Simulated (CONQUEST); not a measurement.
# Single-point calculation at one volume of an equation of state of ZnSe

ZnSe (F-43m, 4 atoms in the cell), computed with Kohn-Sham DFT of a periodic cell, PBEsol, PseudoDojo NC PBEsol, no spin polarisation (CONQUEST 1.3).

The structure derives from an entry of the Crystallography Open Database. It belongs to a series of runs on one base structure; here: volume scaled by 1.02.

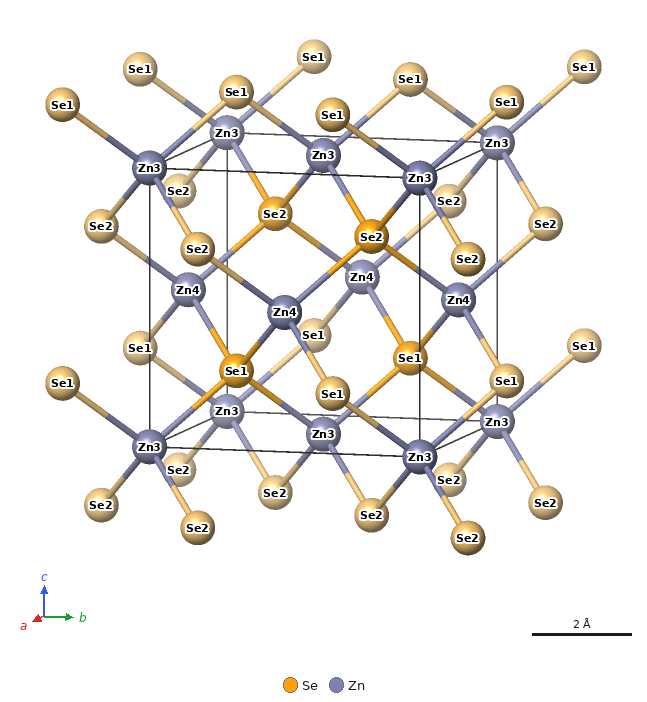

Fig. 1: The structure as given in the input (ball-and-stick view of the cell 2 times as large as that of the calculation, set on its symmetry axes, seen slightly off an axis; neighbours outside the cell are drawn fainter; atoms are numbered from 1 in the order of the input). Near neighbours in the crystal (not all of them lie inside the picture): Se has 4 Zn at 2.47 Å; Zn has 4 Se at 2.47 Å.

### Input file
```
IO.Title ZnSe
IO.Coordinates coords.dat
IO.FractionalAtomicCoords T
IO.Iprint 2
IO.Iprint_init 1
General.NumberOfSpecies 2
General.PseudopotentialType hamann
AtomMove.TypeOfRun static
AtomMove.FullStress T
Grid.PointsAlongX 40
Grid.PointsAlongY 40
Grid.PointsAlongZ 60
DM.SolutionMethod diagon
Diag.MPMesh T
Diag.GammaCentred T
Diag.MPMeshX 7
Diag.MPMeshY 7
Diag.MPMeshZ 5
Diag.kT 0.00183747
minE.SCTolerance 1e-6
SC.MaxIters 100
IO.AtomChargeOutput T
%block ChemicalSpeciesLabel
1 78.960 Se
2 65.390 Zn
%endblock
```

Machine: 1 thread of AMD EPYC (Zen 3), 32 GiB of memory available, shared host.

Command:
```bash
OMP_NUM_THREADS=1 Conquest
```

### Log
```
Simulation cell dimensions:     7.6234 a0 x     7.6234 a0 x    10.7811 a0

      Atomic coordinates (a0)
         Atom         X         Y         Z  Species
            1    0.0000    3.8117    2.6953        1
            2    3.8117    0.0000    8.0859        1
            3    0.0000    0.0000    0.0000        2
            4    3.8117    3.8117    5.3906        2

         Monkhorst-Pack mesh:   7 x   7 x   5 gamma-centred
        This calculation includes non-local pseudopotentials,
         with a maximum core radius of      6.36632333

    Job title: ZnSe
    Job to be run: static calculation

    Ground state search:
      Support functions represented with PAO basis
      1:1 PAO to SF mapping
      Non-spin-polarised electrons
      Solving for the K matrix using diagonalisation
      Using Fermi-Dirac smearing

    Integration grid size:     40 x   40 x   60

    Integration grid spacing:  0.191 a0 x 0.191 a0 x 0.180 a0

    Number of species:  2
    --------------------------------------------------------
    |   #  mass (au)  Charge (e)  SF Rad (a0)  NSF  Label  |
    --------------------------------------------------------
    |   1     78.960      16.000        6.670   18  Se     |
    |   2     65.390      20.000        6.480   19  Zn     |
    --------------------------------------------------------
          SCF tolerance:                 0.00000100
          SCF iterations:               100

    LibXC version:  6. 2. 2
    Using the GGA functional Perdew, Burke & Ernzerhof SOL
    Using the GGA functional Perdew, Burke & Ernzerhof SOL

           radial cut-off to be used is taken to be max PAO cut-off radius for this species:    6.366323

           greatest ang. mom. for making density from PAOs:  2

           radial cut-off to be used is taken to be max PAO cut-off radius for this species:    6.252882

           greatest ang. mom. for making density from PAOs:  2
    Minimum blocs/proc is     1500. Maximum blocs/proc is     1500
    set_atom_dens: In set_atomic_density, electrons :      72.000000000000
 matrix_size & matrix_size_padH =           74          74

    Screened ion int: energy:    -545.123132021475 Ha

    new_SC_potl: Starting.  Tolerance:  0.10000E-05

    PulayMixSC: Starting Pulay mixing, A_up =  0.500 A_dn =  0.500
    PulayMixSC: Spin non-polarised calculation.
          Harris-Foulkes Energy            :      -660.120509472580693 Ha
          (TS=0 as O(N) or entropic contribution is negligible)
          DFT Total Energy                 :      -660.059664925439165 Ha
          Total number of electrons        :        72.000000000000469
    PulayMixSC: Pulay iteration     1 residual:              0.13875E-02
          Harris-Foulkes Energy            :      -660.093615352766392 Ha
          (TS=0 as O(N) or entropic contribution is negligible)
          DFT Total Energy                 :      -660.091804531605703 Ha
          Total number of electrons        :        72.000021863971753
    PulayMixSC: Pulay iteration     2 residual:              0.54221E-03
          Harris-Foulkes Energy            :      -660.092687006158940 Ha
          GroundState Energy (E-(1/2)TS)   :      -660.092687013327918 Ha
          Free Energy (E-TS)               :      -660.092687020496783 Ha
          DFT Total Energy                 :      -660.092542364417909 Ha
          Total number of electrons        :        72.000031919385151
    PulayMixSC: Pulay iteration     3 residual:              0.25879E-03
          Harris-Foulkes Energy            :      -660.092561035198742 Ha
          GroundState Energy (E-(1/2)TS)   :      -660.092561044738545 Ha
          Free Energy (E-TS)               :      -660.092561054278349 Ha
          DFT Total Energy                 :      -660.092559329449614 Ha
          Total number of electrons        :        72.000044456472338
    PulayMixSC: Pulay iteration     4 residual:              0.15430E-04
          Harris-Foulkes Energy            :      -660.092559908443604 Ha
          GroundState Energy (E-(1/2)TS)   :      -660.092559917999665 Ha
          Free Energy (E-TS)               :      -660.092559927555726 Ha
          DFT Total Energy                 :      -660.092559770664820 Ha
          Total number of electrons        :        72.000044833085141
    PulayMixSC: Pulay iteration     5 residual:              0.58864E-05
          Harris-Foulkes Energy            :      -660.092559790387213 Ha
          GroundState Energy (E-(1/2)TS)   :      -660.092559799870401 Ha
          Free Energy (E-TS)               :      -660.092559809353588 Ha
          DFT Total Energy                 :      -660.092559786438642 Ha
          Total number of electrons        :        72.000045118821902
    PulayMixSC: Pulay iteration     6 residual:              0.46778E-06
    PulayMixSC: Reached SCF tolerance of  0.46778E-06 after      6 iterations
      | Number of electrons      =        72.000045
      |* band energy as 2Tr[K.H] =      -109.243120352587823 Ha
      |  screened ion-ion energy =      -545.123132021475271 Ha
      |  Ha correction           =         2.523086117374014 Ha
      |  XC correction           =        -8.249403694530812 Ha
      | GS Energy as E-(1/2)TS   =      -660.092559799870401 Ha
      | Free Energy as E-TS      =      -660.092559809353588 Ha
      |* Harris-Foulkes energy   =      -660.092559790387213 Ha
      |* DFT total energy        =      -660.092559786438642 Ha
      |  estimated accuracy      =        -0.000000003948571 Ha

    force: Forces on atoms (Ha/a0)
    force:  Atom   X              Y              Z
    force:     1  -0.0000000000   0.0000000000  -0.0000000000
    force:     2   0.0000000000   0.0000000000  -0.0000000000
    force:     3  -0.0000000000   0.0000000000   0.0000000000
    force:     4   0.0000000000   0.0000000000  -0.0000000000

    force: Maximum force :        0.00000000(Ha/a0) on atom         2 in z direction
    force: Force Residual:        0.00000000 Ha/a0
    force: Total stress:          0.29093191     0.00000000     0.00000000 GPa
                             0.00000000     0.29093191     0.00000000
                             0.00000000     0.00000000     0.28483027
    force: Average pressure:     -0.28889803 GPa

    force: Finished force
    get_E_and_F: Change in energy during last step of electronic optimisation:  0.11806E-06

    BIBLIOGRAPHY: Please consider citing the following references in the conquest.bib file

    CONQUEST:         Bowler2002pt, Miyazaki2004, Nakata2020
    Basis:            Bowler2019
    DM:               Bowler:2006xr
    Pseudopotentials: Hamann2013, Bowler2019
    XC references from LibXC:
```

### Summary

| quantity | value |
| --- | --- |
| outcome | converged |
| space group (tolerance 0.01 Å) | F-43m (216) |
| electrons treated | 72 |
| free energy | −17962.0336 eV |
| Fermi energy | −4.215 eV |
| gap on the k-point mesh | 1.30 eV |
| pressure | −0.29 GPa |
| largest force (length of the vector) | under 0.001 eV/Å |
| wall time | 55 s |
| peak memory | 0.56 GiB |
